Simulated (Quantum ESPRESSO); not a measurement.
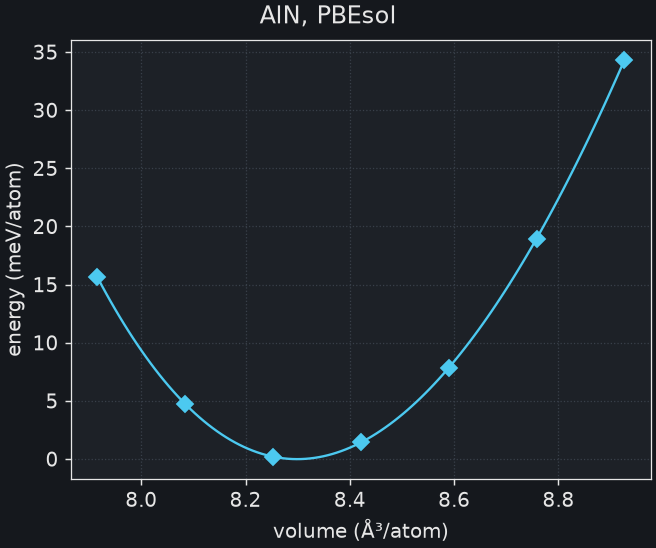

The plot gives the computed energy against volume for AlN, space group Fm-3m (No. 225).

The given structure:
```
Al N
1.0
     0.00000    2.03452    2.03452
     2.03452    0.00000    2.03452
     2.03452    2.03452    0.00000
Al N
1 1
Direct
  0.50000 0.50000 0.50000
  0.00000 0.00000 0.00000
```

Computed with Quantum ESPRESSO 7.5: plane-wave DFT, no spin polarisation; energies at scaled volumes of the given cell, shape and fractions fixed, counted from the fit's minimum, third-order Birch-Murnaghan fit. Level: PBEsol.

k mesh 11×11×11; occupations Fermi–Dirac; smearing width 0.05 eV; potentials GBRV 1.5 PBEsol; wave cutoff 612.3 eV; density cutoff 4898 eV.

From this curve and the settings, what does the calculation give for the pressure at the same points?

The pressure falls from 13.55 GPa at volume 7.9161 Å³/atom to −16.53 GPa at 8.9267 Å³/atom, and changes sign near 8.30 Å³/atom.

```
volume (Å³/atom)  pressure (GPa)
          7.9161           13.55
          8.0845            7.19
          8.2530            1.43
          8.4214           -3.76
          8.5898           -8.46
          8.7583          -12.70
          8.9267          -16.53
```

The PBEsol equation of state behind this (2 atoms in its input) took 20 s of wall time on 2 MPI ranks of Intel Xeon 6975P-C (Granite Rapids). Command: `OMP_NUM_THREADS=1 mpirun -n 2 pw.x -nk 2 -in pw.in > pw.out`. The host was shared, so the time is rough.
